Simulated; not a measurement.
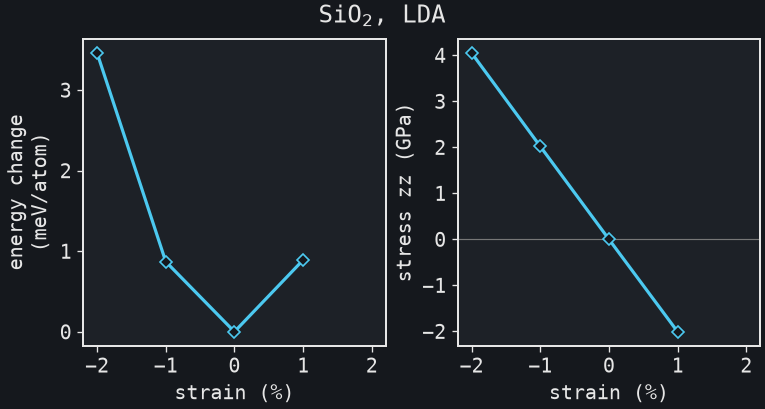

Plotted: energy change and stress zz against strain for SiO₂, space group P6_422 (No. 181).

Cell as given: a = 5.039 Å, b = 5.039 Å, c = 5.525 Å, α = 90.00°, β = 90.00°, γ = 120.00°; 9 atoms.

How it was computed, with an electronic-structure code: energy, stress and cell of a relaxed crystal along a series of strains, atoms and what the cell freedom names relaxed within the symmetry; stress is positive in compression; plane waves with PAW datasets, Γ-centred k mesh; energies extrapolated to zero smearing. Level: LDA, no spin polarisation.

| setting | value |
| --- | --- |
| wave cutoff | 420 eV |
| k mesh | 6×6×4 |
| occupations | Gaussian |
| smearing width | 0.02 eV |
| strain kind | stretch along c with a and b held |
| cell freedom | cell held, only c stretched |

The point at strain 2 % is left out of the plot. What does the calculation give there?

```tsv
strain (%)	energy change (meV/atom)	stress zz (GPa)
2	3.40	-3.99
```

Wall-clock times with 9 atoms in the input: LDA single point, 2.7 s; LDA relaxation (4 runs), 8.6 to 11 s each. They ran on 2 threads of virtual AMD Turin (Zen 5). This isn't a like-for-like benchmark. The hosts were shared, and the program was a development build.
